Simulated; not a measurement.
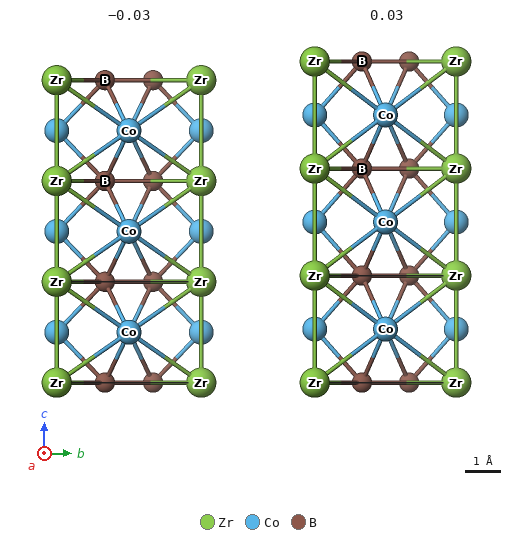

Crystalline ZrCo$_{3}$B$_{2}$ (set up in P6/mmm), under uniaxial strain along c (a, b relaxed, atoms fixed by symmetry), with energies (extrapolated to zero smearing) counted from the relaxed crystal, which is the row at zero. The picture shows the first and the last member. The picture is a ball-and-stick view of the cell of the calculation, repeated 1 × 1 × 3 with one cell outlined, seen along the a axis.

Computed with an electronic-structure code: DFT PBEsol, scalar-relativistic, plane waves, PAW. Set-up: plane-wave cutoff 420 eV; k-point mesh 12 × 12 × 12; occupations gaussian; smearing width 0.1 eV; no spin polarisation; force threshold 0.008 eV/Å.

```json
{"strain": "−0.03", "energy (meV/atom)": "6.22", "a (Å)": "4.852", "c (Å)": "2.932"}
{"strain": "−0.02", "energy (meV/atom)": "3.15", "a (Å)": "4.831", "c (Å)": "2.962"}
{"strain": "−0.01", "energy (meV/atom)": "0.93", "a (Å)": "4.812", "c (Å)": "2.992"}
{"strain": "0.0", "energy (meV/atom)": "0.00", "a (Å)": "4.795", "c (Å)": "3.022"}
{"strain": "0.01", "energy (meV/atom)": "?", "a (Å)": "?", "c (Å)": "?"}
{"strain": "0.02", "energy (meV/atom)": "3.07", "a (Å)": "4.765", "c (Å)": "3.083"}
{"strain": "0.03", "energy (meV/atom)": "7.29", "a (Å)": "4.752", "c (Å)": "3.113"}
```

**One row is withheld. What does the calculation give there?**

A parabola through three neighbouring rows (0.0, 0.02, 0.03) gives, with Lagrange weights, (0.3333)(0.00) + (1.0000)(3.07) + (−0.3333)(7.29) = 0.64 meV/atom. The calculation gives 0.69 meV/atom (a = 4.780 Å, c = 3.053 Å). The estimate is 0.05 meV/atom too low. From the first member to the last: Zr–Zr 2.932 → 3.113 Å, B–Zr 2.801 → 2.744 Å, Co–Co 2.426 → 2.376 Å.

The whole series:

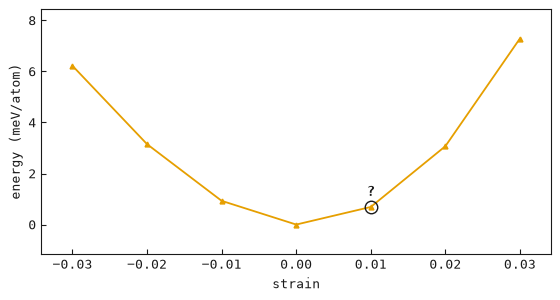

Each member starts from this one structure; whether another phase lies lower wasn't checked.

Limits of the set-up: an element that often carries a moment was run without spin polarisation.

Wall-clock times with 6 atoms in the input, where recorded: PBEsol single point, 6.2 s; PBEsol cell relaxation (6 runs), 46 to 70 s each. They ran on one thread of AMD EPYC 9R45 (Zen 5). Launch command: `dft run input.yaml --threads 1 --pin off --max-ram 2560MiB --backend cpu --events-out ev --progress --plain --runs-dir out`. The times give a sense of scale, and aren't a controlled comparison. The hosts were shared, and the program was a development build.
